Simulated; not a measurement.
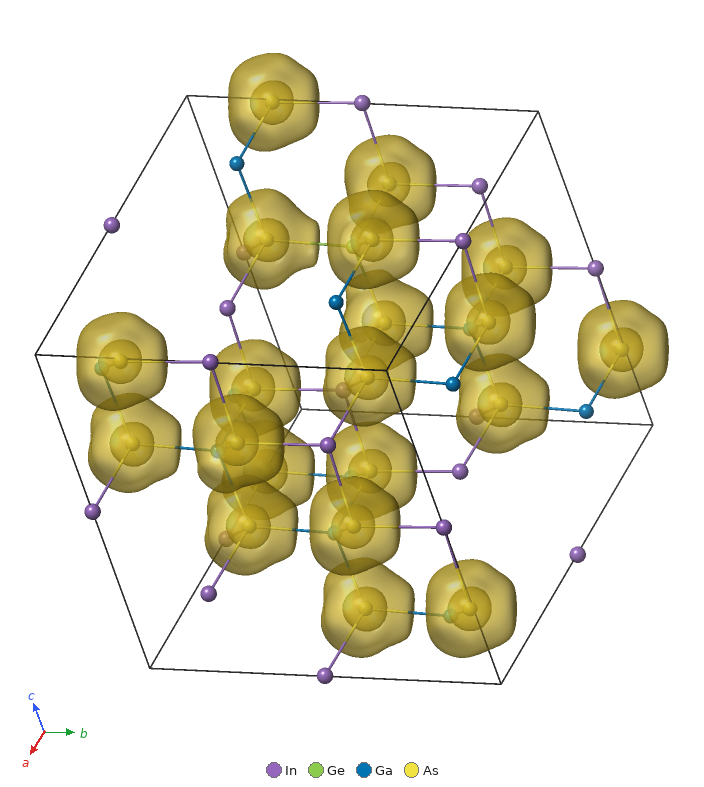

The picture shows: In8Ga7GeAs16 (cell with a defect). Isosurface of the ELF at 0.55 (yellow), seen at an oblique angle. Core shells and regions of very low density are left out. Sticks mark near contacts.

Computed without spin polarisation.

All numbers below come from DFT PBE, scalar-relativistic, plane waves, PAW.

Core electrons are frozen (PAW), and the valence fields are smoothed inside the atomic spheres.

The calculation's input:

```
crystal:
  lattice:
    - [0.0, 8.4181630994, 5.9997409558]
    - [8.4181630994, 0.0, -5.9997409558]
    - [-8.4181630994, 0.0, -5.9997409558]
  atoms:
    - { symbol: In, position: [0.0, 0.25, 0.25] }
    - { symbol: In, position: [0.5, 0.0, 0.0] }
    - { symbol: In, position: [0.0, 0.5, 0.0] }
    - { symbol: In, position: [0.0, 0.0, 0.5] }
    - { symbol: In, position: [0.5, 0.75, 0.25] }
    - { symbol: In, position: [0.5, 0.25, 0.75] }
    - { symbol: In, position: [0.0, 0.75, 0.75] }
    - { symbol: In, position: [0.5, 0.5, 0.5] }
    - { symbol: Ge, position: [0.25, 0.5, 0.75] }
    - { symbol: Ga, position: [0.75, 0.25, 0.5] }
    - { symbol: Ga, position: [0.25, 0.75, 0.5] }
    - { symbol: Ga, position: [0.25, 0.25, 0.0] }
    - { symbol: Ga, position: [0.75, 0.0, 0.75] }
    - { symbol: Ga, position: [0.75, 0.5, 0.25] }
    - { symbol: Ga, position: [0.25, 0.0, 0.25] }
    - { symbol: Ga, position: [0.75, 0.75, 0.0] }
    - { symbol: As, position: [0.0, 0.9903642792, 0.2403642792] }
    - { symbol: As, position: [0.5, 0.7403642792, 0.9903642792] }
    - { symbol: As, position: [0.0, 0.2403642792, 0.9903642792] }
    - { symbol: As, position: [0.0, 0.7403642792, 0.4903642792] }
    - { symbol: As, position: [0.5, 0.4903642792, 0.2403642792] }
    - { symbol: As, position: [0.5, 0.9903642792, 0.7403642792] }
    - { symbol: As, position: [0.0, 0.4903642792, 0.7403642792] }
    - { symbol: As, position: [0.5, 0.2403642792, 0.4903642792] }
    - { symbol: As, position: [0.25, 0.2596357208, 0.7596357208] }
    - { symbol: As, position: [0.75, 0.0096357208, 0.5096357208] }
    - { symbol: As, position: [0.25, 0.5096357208, 0.5096357208] }
    - { symbol: As, position: [0.25, 0.0096357208, 0.0096357208] }
    - { symbol: As, position: [0.75, 0.7596357208, 0.7596357208] }
    - { symbol: As, position: [0.75, 0.2596357208, 0.2596357208] }
    - { symbol: As, position: [0.25, 0.7596357208, 0.2596357208] }
    - { symbol: As, position: [0.75, 0.5096357208, 0.0096357208] }
basis:
  ecutwfc: 420
  xc_grid: 2
kpoints:
  mp_grid: { grid: [3, 3, 3], shift: [0.0, 0.0, 0.0] }
hamiltonian:
  xc: pbe
scf:
  occupations: { method: gaussian, width: 0.1 }
output:
  forces: true
  stress: false
  eigenvalues: true
  write_density: true
  write_potential: true
  elf: true
  volumetric_format: npy
relax:
  adjacent_minimum: "off"
  f_tol: 0.025
  max_steps: 45
```

Command:

```sh
dft run input.yaml --threads 4 --pin off --max-ram 10240MiB --backend cpu --events-out ev --progress --plain --runs-dir out
```

The fields are those of the run's last geometry, not of the input's.

> What do the ELF domains correspond to?

The surface consists of 16 regions on As in which the atom's valence shell and bonds are merged, counted in one cell of 32 atoms. Regions shared between cells count once.

Values along the shortest contacts:
Ga–As (2.51 Å): the ELF peaks at about 0.80 between the atoms. Ge–As (2.55 Å): the ELF peaks at about 0.75 between the atoms.

The PBE relaxation behind this (32 atoms in its input) took 4.1 min of wall time on 4 threads of Arm Neoverse V1, with a peak memory of 4.6 GiB. The host was shared, and the program was a development build.
